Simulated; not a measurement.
## In2HgSe4: geometry relaxation (part 4 of 4)

The same run, continued: In2HgSe4 (I-4, 7 atoms in the cell); DFT, PBE, plane waves, PAW, no spin polarisation; cutoff 200 eV, 4×4×4 k-mesh, Gaussian smearing of 0.001 eV. The structure derives from an entry of the Crystallography Open Database. The run did not end well. The settings are looser than a standard set-up, so the numbers are not reference values.

Geometry of the input (Å; fractional positions):
```
0.0000  5.7406  0.0000
5.7406  0.0000  0.0000
2.8703  2.8703  -5.8761
Se 0.3670  0.4070  0.7260
Se 0.5930  0.0930  0.2740
Se 0.9070  0.8670  0.7260
Se 0.1330  0.6330  0.2740
Hg 0.0000  0.0000  0.0000
In 0.7500  0.2500  0.5000
In 0.5000  0.5000  0.0000
```

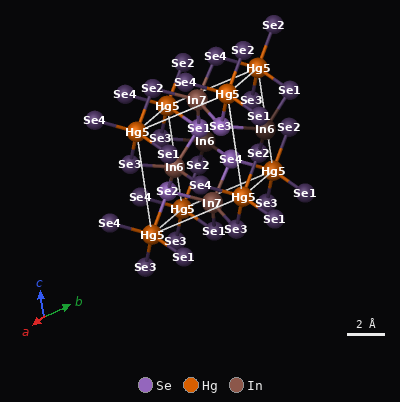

Figure 1. The geometry at step 39 of the log (ball-and-stick view of the cell of the calculation, seen slightly off an axis; neighbours outside the cell are drawn fainter; atoms are numbered from 1 in the order of the input).

### Trajectory as extended XYZ, continued
```
7
Lattice="-0.0011 5.8245 0.0000 5.8240 -0.0011 0.0000 2.9114 2.9117 -5.9265" Properties=species:S:1:pos:R:3:forces:R:3 step=38 energy=-46849.17991 pressure_GPa=-0.00
Se    4.5798    4.2080   -4.2434   -0.0005   0.0010  -0.0009
Se    1.2960    4.1551   -1.6835    0.0021   0.0000  -0.0004
Se    7.0659    7.4388   -4.2434    0.0005  -0.0010  -0.0009
Se    4.5268    1.6683   -1.6835   -0.0021   0.0000  -0.0004
Hg    0.0000    0.0000   -0.0007    0.0000   0.0000   0.0000
In    2.9109    5.8240   -2.9626    0.0000   0.0000   0.0061
In    2.9114    2.9117    0.0007    0.0000   0.0000  -0.0037
7
Lattice="-0.0011 5.8245 0.0000 5.8240 -0.0011 0.0000 2.9114 2.9117 -5.9265" Properties=species:S:1:pos:R:3:forces:R:3 step=39 energy=-46850.01041 pressure_GPa=1.46
Se    4.5798    4.2080   -4.2434    0.0010   0.0045   0.0001
Se    1.2960    4.1551   -1.6835   -0.0006  -0.0041   0.0116
Se    7.0659    7.4388   -4.2434   -0.0010  -0.0045   0.0001
Se    4.5268    1.6683   -1.6835    0.0006   0.0041   0.0116
Hg    0.0000    0.0000   -0.0007    0.0000   0.0000  -0.0068
In    2.9109    5.8240   -2.9626    0.0000   0.0000   0.0003
In    2.9114    2.9117    0.0007    0.0000   0.0000  -0.0170
7
Lattice="-0.0015 5.8349 0.0000 5.8340 -0.0015 0.0000 2.9163 2.9167 -5.9285" Properties=species:S:1:pos:R:3:forces:R:3 step=40 energy=-46849.26390 pressure_GPa=0.11
Se    4.5854    4.2194   -4.2461   -0.0003  -0.0016  -0.0003
Se    1.3010    4.1637   -1.6814   -0.0022   0.0046   0.0011
Se    7.0796    7.4475   -4.2461    0.0003   0.0016  -0.0003
Se    4.5315    1.6697   -1.6814    0.0022  -0.0046   0.0011
Hg    0.0000    0.0000   -0.0011    0.0000   0.0000  -0.0018
In    2.9155    5.8342   -2.9645    0.0000   0.0000   0.0073
In    2.9163    2.9167   -0.0007    0.0000   0.0000  -0.0072
```

### Outcome

```tsv
quantity	value
outcome	not converged
space group (tolerance 0.01 Å)	I-4 (82)
final cell	a = 5.835 Å, b = 5.834 Å, c = 7.222 Å, α = 66.19°, β = 66.19°, γ = 90.03°
hardware	1 thread of Intel Xeon @ 2.50GHz (Skylake/Cascade Lake), 64 GiB of memory available, shared host
wall time	6 min
peak memory	0.44 GiB
```

### Diagnosis

Settings noted for this run: kpoints.mp_grid.shift set to [0.5, 0.5, 0.5] (from [0, 0, 0]); basis.ecutwfc set to 14.7 Ry (from 420); scf.occupations.method set to gaussian (from fermi_dirac); scf.occupations.width set to 0.001. The run did not converge: “variable-cell relaxation did not converge after 40 `relax_step` rows, as none of its last 6 fresh-basis SCF(s) at a relaxed cell met both thresholds with a finite energy …” Its last values aren't those of a finished run. Warnings of the run: the cutoff is below the recommended one; the k-point mesh lowers the symmetry that the run can use.
